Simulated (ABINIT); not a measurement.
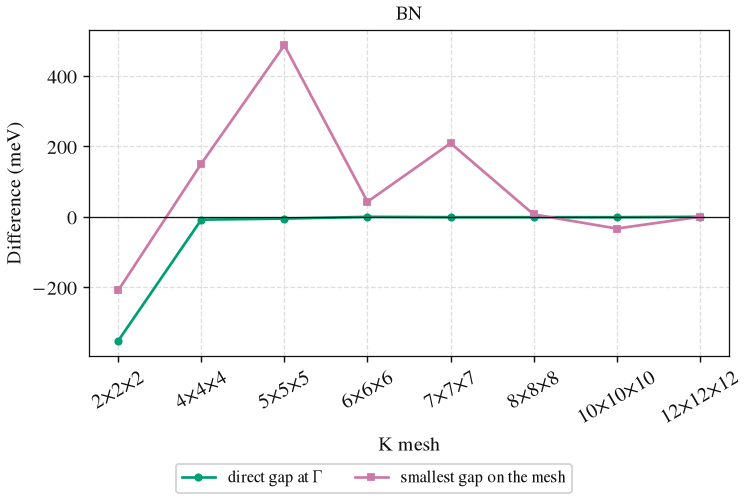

Gaps of BN, space group P1 (No. 1), 2 atoms in the cell, atoms moved at random, drawn with an rms of 0.05 Å (a = 3.67 Å, b = 3.67 Å, c = 3.67 Å, α = 39.87°, β = 39.87°, γ = 39.87°) as the k mesh is raised, all else fixed. The plot shows differences from the last run. The cell is at 5 GPa in PBE. Method: PBE, SG15 NC PBE v1.2, no spin polarisation, no spin-orbit coupling, 1088 eV cutoff, Gaussian smearing of 0.05 eV (ABINIT 10.8.3 (patched build)).

Which k mesh is enough for 10 meV?

The direct gap at Γ starts −352 meV from the last run and stays within 10 meV of it from 4×4×4 on. The smallest gap on the mesh also hangs on how near the points fall to the band edges: over the last three meshes it lies between 3.720 and 3.760 eV, so it isn't settled to 10 meV.

| k mesh | direct gap at Γ (eV) | smallest gap on the mesh (eV) |
| --- | --- | --- |
| 2×2×2 | 4.937 | 3.544 |
| 4×4×4 | 5.281 | 3.904 |
| 5×5×5 | 5.284 | 4.241 |
| 6×6×6 | 5.289 | 3.796 |
| 7×7×7 | 5.288 | 3.963 |
| 8×8×8 | 5.288 | 3.760 |
| 10×10×10 | 5.288 | 3.720 |
| 12×12×12 | 5.289 | 3.753 |

LDA, GGA and most meta-GGA functionals understate gaps. The cell is a database's computed one.

Run times: 8 timed runs behind this (PBE single point; inputs of 2 atoms) needed 3.3 s to 7.1 min of wall time each (median 71 s), on one thread of Arm Neoverse V1. Launch command: `abinit run.abi > log 2>&1`. The hosts were shared, so the times are rough.
